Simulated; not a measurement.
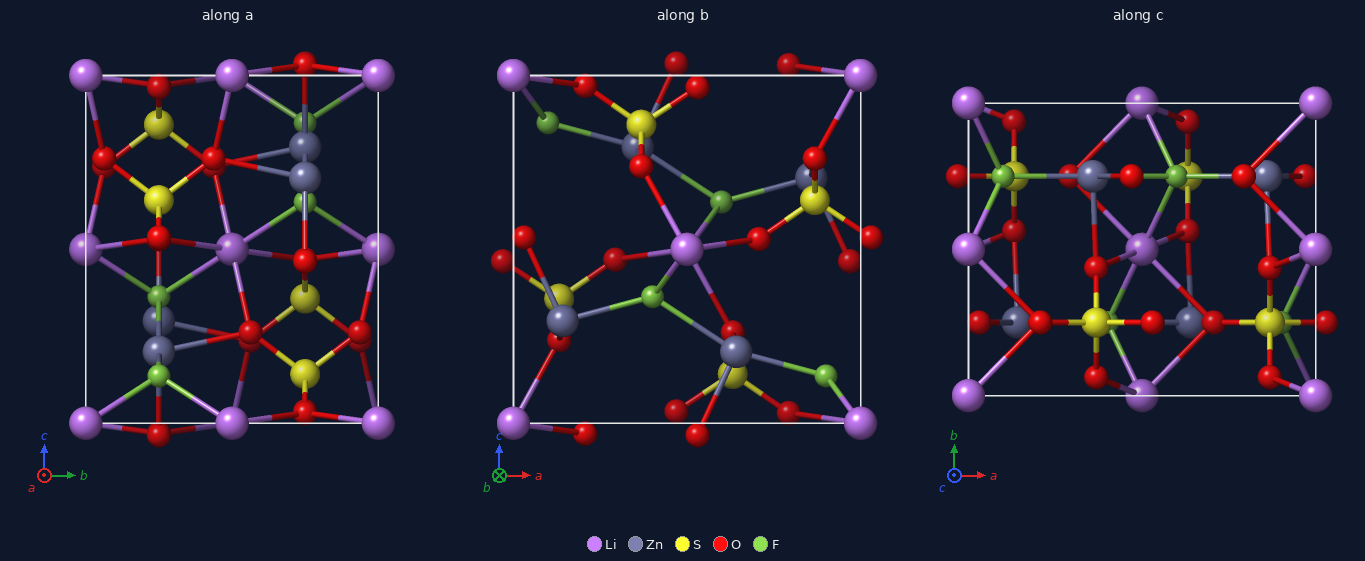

An orthographic ball-and-stick view of the structure, along the a axis, along the b axis and along the c axis. The parallelepiped is the conventional unit cell.

Lattice parameters: a = 7.56 Å, b = 6.38 Å, c = 7.58 Å, α = 90.00°, β = 90.00°, γ = 90.00°.

Connected in the drawing: F–Li up to 2.41 Å, F–Zn up to 2.33 Å, Li–O up to 2.52 Å, O–S up to 1.98 Å, O–Zn up to 2.44 Å (cut-off distances).

The composition is LiZnSO₄F.

Describe the coordination of S.

Answer. Four O in a tetrahedral arrangement at about 1.5 Å.

What is the topology of the bonding, in broad terms?

Answer. The bonds build a three-dimensional framework.

Provenance: a structure listed in the Materials Project. Earlier steps of the study may have refined or changed the cell and positions. It was the input of a calculation with the program.

Cost: the run behind this (32 atoms in its input) needed 53 s of wall time on one thread of Arm Neoverse V2. The host was shared, and the program was a development build.
